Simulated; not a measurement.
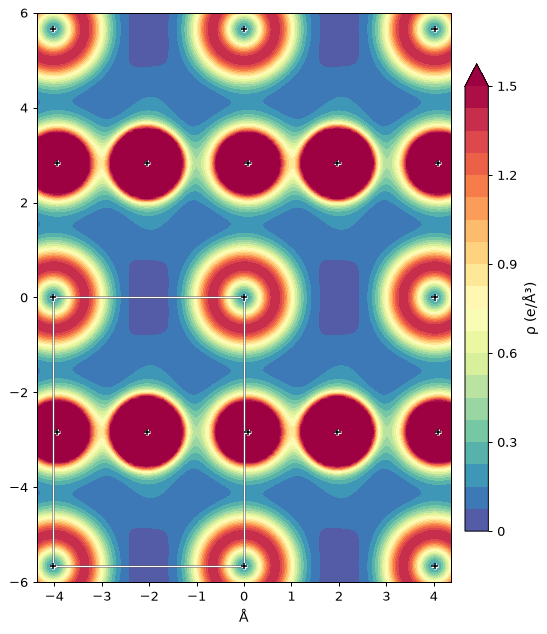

The valence pseudo-density on a plane through atoms (crosses mark nuclei in the plane).

All numbers below come from Kohn-Sham DFT of a periodic cell, PBE, built-in PAW.

Candidates:
A. BaTiO₃, a = 4.00 Å, b = 4.00 Å, c = 4.02 Å, α = 90.00°, β = 90.00°, γ = 90.00°. Space group P4mm; not relaxed (largest force 0.3 eV/Å); computed pressure about 2 GPa in this cell.
B. Mo₄S₈NO (slab), a = 6.33 Å, b = 6.33 Å, c = 35.13 Å, α = 90.00°, β = 90.00°, γ = 120.00°. Not relaxed (largest force component 1.4 eV/Å).
C. GePd, a = 3.17 Å, b = 3.17 Å, c = 3.17 Å, α = 90.00°, β = 90.00°, γ = 90.00°. Space group Pm-3m; a generated structure, not necessarily the stable one.

Which system is this?

Answer. Candidate A: BaTiO₃ on the (110) plane of the conventional cell, which holds Ba, Ti and O. Ti–O (1.89 Å): ρ at the midpoint is about 0.84 e/Å³. Ti–O (2.13 Å): ρ is about 0.46 e/Å³ halfway.

Cost: 3 timed runs behind this (inputs of 2 to 14 atoms) took 1.3 to 67 s of wall time each, on 2 to 4 threads of various Arm Neoverse processors. The hosts were shared, and the program was a development build.
